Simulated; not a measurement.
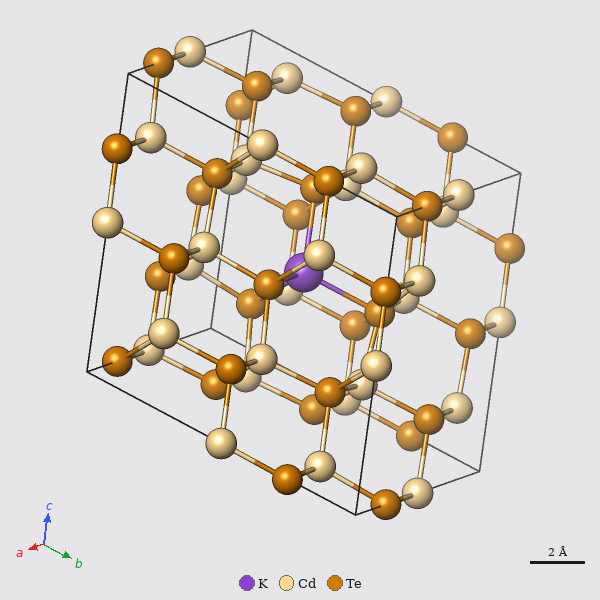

Ball-and-stick representation of a periodic structure, projected slightly off an axis. The edges of the supercell are marked. The host is CdTe, in a cell of 32 sites, and the cell is neutral.

**Describe the defect.**

Potassium on a cadmium site (a substitutional impurity). It is bonded to four Te in a tetrahedral arrangement at about 3.2 Å.

The calculation used DFT PBE, scalar-relativistic, plane waves, PAW, with plane waves up to 420 eV, 2×2×2 k-mesh, Gaussian smearing of 0.02 eV, collinear spins.

**Is there a net moment in the defective cell?**

Yes, 1.0 μB in the cell.

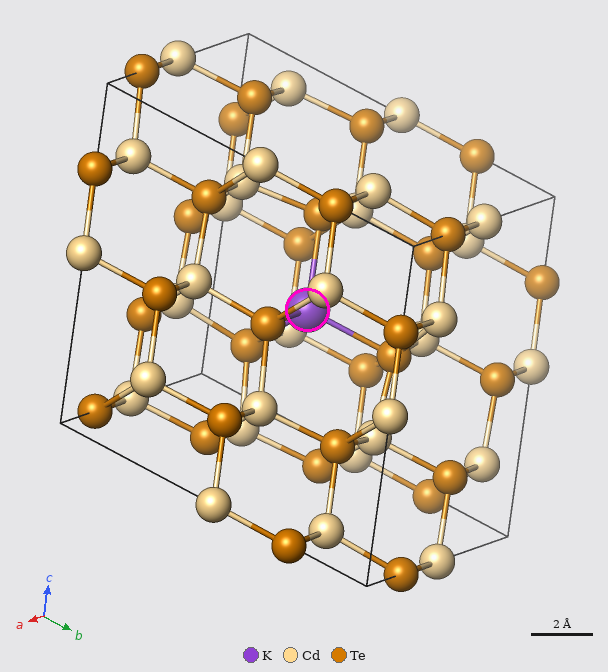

The same cell with a ring at the defect's site.

The atoms were relaxed in the host's cell with DFT PBE, scalar-relativistic, plane waves, PAW.

The PBE relaxation behind this (32 atoms in its input) needed 5.6 min on 8 threads of Arm Neoverse V1, with a peak memory of 6.7 GiB. The machine was shared, and the program was a development build.
